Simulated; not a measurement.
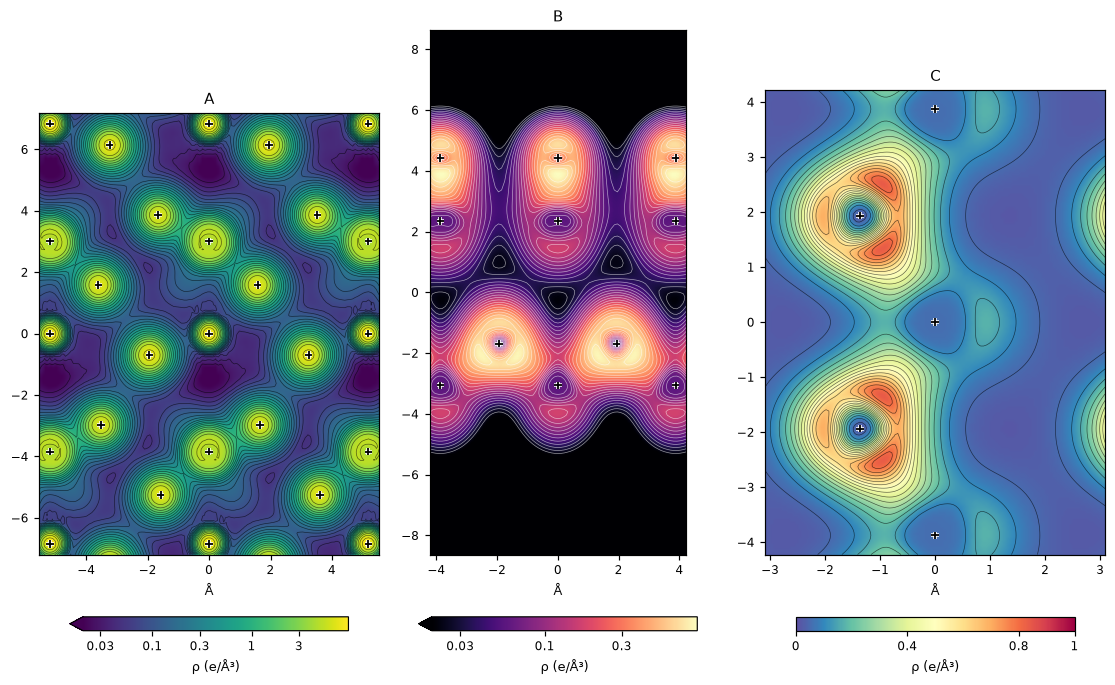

The valence electron density of 3 systems, each on a plane through atoms (crosses mark nuclei in the plane).

Theory: DFT r2SCAN, scalar-relativistic, plane waves, PAW.

System 1: LiNbO$_{3}$, the (100) plane of the conventional cell. Space group R3c.

```xyz
30
Lattice="-2.5924 4.4901 0.0000 5.1848 0.0000 0.0000 0.0000 0.0000 -13.6885" Properties=species:S:1:pos:R:3 pbc="T T T"
Li    0.0000    0.0000  -10.7548
Li    2.5924    1.4967   -6.1920
Li    0.0000    2.9934   -1.6291
Li    2.5924    1.4967  -13.0362
Li    0.0000    2.9934   -8.4733
Li    0.0000    0.0000   -3.9105
Nb    2.5924    1.4967   -9.1952
Nb    0.0000    2.9934   -4.6324
Nb    0.0000    0.0000   -0.0695
Nb    0.0000    2.9934  -11.4767
Nb    0.0000    0.0000   -6.9138
Nb    2.5924    1.4967   -2.3510
O    -0.6456    1.4519  -12.3401
O     1.9468    2.9487   -7.7774
O    -0.6456    4.4454   -3.2145
O     1.6578    3.2051  -12.3401
O     1.6577    0.2117   -7.7774
O    -0.9346    1.7084   -3.2145
O    -1.0122    4.3232  -12.3401
O     4.1726    1.3298   -7.7774
O     1.5802    2.8265   -3.2145
O     0.6456    4.4454  -10.0587
O     0.6456    1.4519   -5.4959
O     3.2379    2.9487   -0.9331
O    -1.5802    2.8265  -10.0587
O     1.0122    4.3232   -5.4959
O     1.0122    1.3298   -0.9331
O     0.9346    1.7084  -10.0587
O    -1.6578    3.2051   -5.4959
O     3.5270    0.2117   -0.9331
```

System 2: Al$_{3}$BP$_{3}$ (slab), the (100) plane of the calculation cell, a cut from vacuum to vacuum. Relaxed with some atoms or directions held in place (force components of up to 0.7 eV/Å remain); spin-polarised.

```cif
data_structure
_symmetry_space_group_name_H-M 'P 1'
_symmetry_Int_Tables_number 1
_cell_length_a 3.8739
_cell_length_b 3.8739
_cell_length_c 25.8482
_cell_angle_alpha 90.000
_cell_angle_beta 90.000
_cell_angle_gamma 90.000
_cell_volume 387.91
loop_
_atom_site_label
_atom_site_type_symbol
_atom_site_fract_x
_atom_site_fract_y
_atom_site_fract_z
_atom_site_occupancy
P1 P 0.00000 0.50000 0.32884 1
Al1 Al 0.50000 0.50000 0.38183 1
P2 P 0.50000 0.00000 0.43482 1
Al2 Al 0.00000 0.00000 0.48556 1
P3 P 0.00000 0.50000 0.54121 1
Al3 Al 0.50000 0.50000 0.59133 1
B1 B 0.50000 0.50000 0.67147 1
```

System 3: AlP, the (011) plane of the conventional cell. Space group F-43m.

```cif
data_structure
_symmetry_space_group_name_H-M 'P 1'
_symmetry_Int_Tables_number 1
_cell_length_a 5.4785
_cell_length_b 5.4785
_cell_length_c 5.4785
_cell_angle_alpha 90.000
_cell_angle_beta 90.000
_cell_angle_gamma 90.000
_cell_volume 164.43
loop_
_atom_site_label
_atom_site_type_symbol
_atom_site_fract_x
_atom_site_fract_y
_atom_site_fract_z
_atom_site_occupancy
Al1 Al 0.50000 0.50000 0.00000 1
Al2 Al 0.00000 0.50000 0.50000 1
Al3 Al 0.00000 0.00000 0.00000 1
Al4 Al 0.50000 0.00000 0.50000 1
P1 P 0.75000 0.75000 0.25000 1
P2 P 0.25000 0.75000 0.75000 1
P3 P 0.25000 0.25000 0.25000 1
P4 P 0.75000 0.25000 0.75000 1
```

Q: Which map belongs to which system?

A: Panel A is system 1, LiNbO$_{3}$: the plane holds Li, Nb and O. Nb–O (1.88 Å): ρ at the midpoint is about 1.2 e/Å³. Panel B is system 2, Al$_{3}$BP$_{3}$: the plane holds Al, P and B. Al–B (2.07 Å): ρ at the midpoint is about 0.56 e/Å³. Panel C is system 3, AlP: the plane holds Al and P. Al–P (2.37 Å): the density is about 0.53 e/Å³ at the midpoint.

Wall times: r2SCAN cell relaxation (2 atoms), 7.1 s; r2SCAN relaxation (2 runs, 7 to 10 atoms), 72 s to 2.1 min each. They ran on 2 threads of various Intel Xeon processors. Launch command: `dft run input.yaml --threads 2 --pin off --max-ram 5120MiB --backend cpu --events-out ev --progress --plain --runs-dir out`. This isn't a like-for-like benchmark. The hosts were shared, so the times are rough. The program was a development build.
